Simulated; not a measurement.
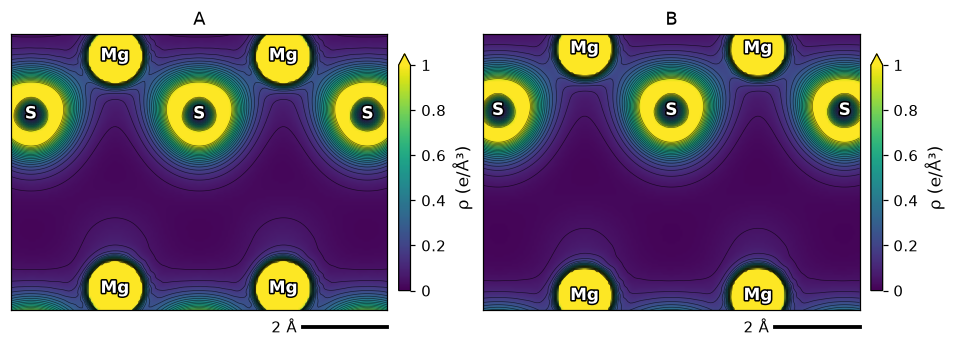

MgS. The valence charge density (pseudo) of two cells that differ in size and shape, on the (101̄) plane of each (indices in the axes of the calculation cell), at one length scale and on one colour scale: B has 24.5 Å³ an atom and A 21.7.

Method: DFT LDA, scalar-relativistic, plane waves, PAW.

Core electrons are frozen (PAW), and the valence fields are smoothed inside the atomic spheres.

Q: What changes from the larger cell to the smaller?

A: From the larger cell to the smaller, the shortest Mg–S contact goes from 2.51 to 2.42 Å, and the density at its midpoint from 0.33 to 0.39 e/Å³; the pressure goes from −6 to 0.4 GPa; the Kohn–Sham gap goes from 2.8 eV to 3.3 eV.

Timing: of two timed runs behind this (LDA single point; inputs of 2 atoms), the shorter took 6.8 s of wall time and the longer 7.3 s, on one thread of Arm Neoverse N1. The hosts were shared with other jobs. The program was a development build.
